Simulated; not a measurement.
Take the following structure.

```yaml
crystal:
  lattice:
    - [3.79922, 0.00000, 0.00000]
    - [0.00000, 3.79922, 0.00000]
    - [0.00000, 0.00000, 9.54690]
  atoms:
    - { symbol: Ti, position: [0.75000, 0.00000, 0.62696] }
    - { symbol: Ti, position: [0.25000, 0.50000, 0.11911] }
    - { symbol: Ti, position: [0.25000, 0.00000, 0.37304] }
    - { symbol: Ti, position: [0.75000, 0.50000, 0.88089] }
    - { symbol: O, position: [0.75000, 0.00000, 0.83672] }
    - { symbol: O, position: [0.25000, 0.50000, 0.32886] }
    - { symbol: O, position: [0.25000, 0.00000, 0.58279] }
    - { symbol: O, position: [0.75000, 0.50000, 0.07493] }
    - { symbol: O, position: [0.25000, 0.00000, 0.16328] }
    - { symbol: O, position: [0.75000, 0.50000, 0.67114] }
    - { symbol: O, position: [0.75000, 0.00000, 0.41721] }
    - { symbol: O, position: [0.25000, 0.50000, 0.92507] }
```

**What does this file describe?**

The stoichiometry is TiO2. The atoms follow space group Pmma (No. 51); the Bravais lattice is primitive orthorhombic. Atoms per cell: 12 (4 Ti, 8 O). Ti is coordinated by six O at 1.85 to 2.00 Å. Each O has three Ti at 1.85 to 2.00 Å. Some metal-metal contacts may not be counted. The bonds build a three-dimensional framework.

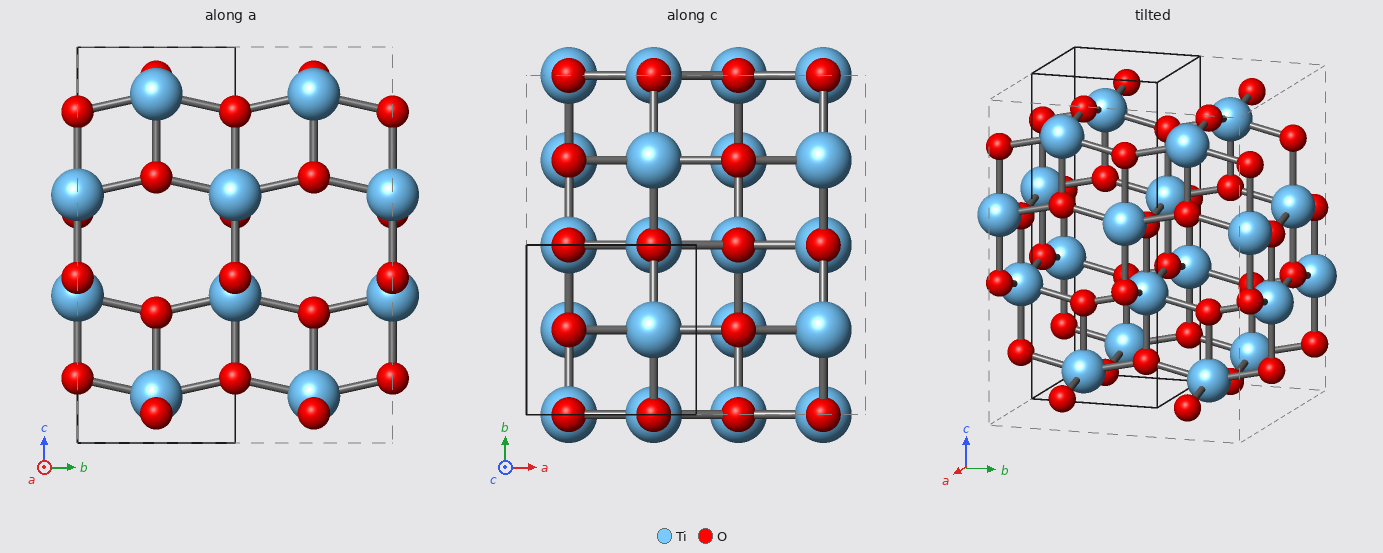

Drawn in the ball-and-stick manner and seen along the a axis, along the c axis and slightly off an axis. A 2×2×1 array of cells is drawn; the conventional unit cell has the solid edges. Colours: titanium blue, oxygen red.

It goes back to a structure as deposited in the Crystallography Open Database. The crystal was then opened or pressed together across a cut. The program was used for an electronic-structure calculation on it.

At this level of theory the run's own cell isn't at rest (compressed, at 5 GPa and forces up to 1.7 eV/Å), so its distances can differ from those at equilibrium, the more so the softer the solid.

The PBE single point behind this (12 atoms in its input) took 8.2 s of wall time on 2 threads of Arm Neoverse V2, with a peak memory of 0.52 GiB. Launch command: `dft run input.yaml --threads 2 --pin off --max-ram 5120MiB --backend cpu --events-out ev --progress --plain --runs-dir out`. The host was shared, so the time is rough. The program was a development build.
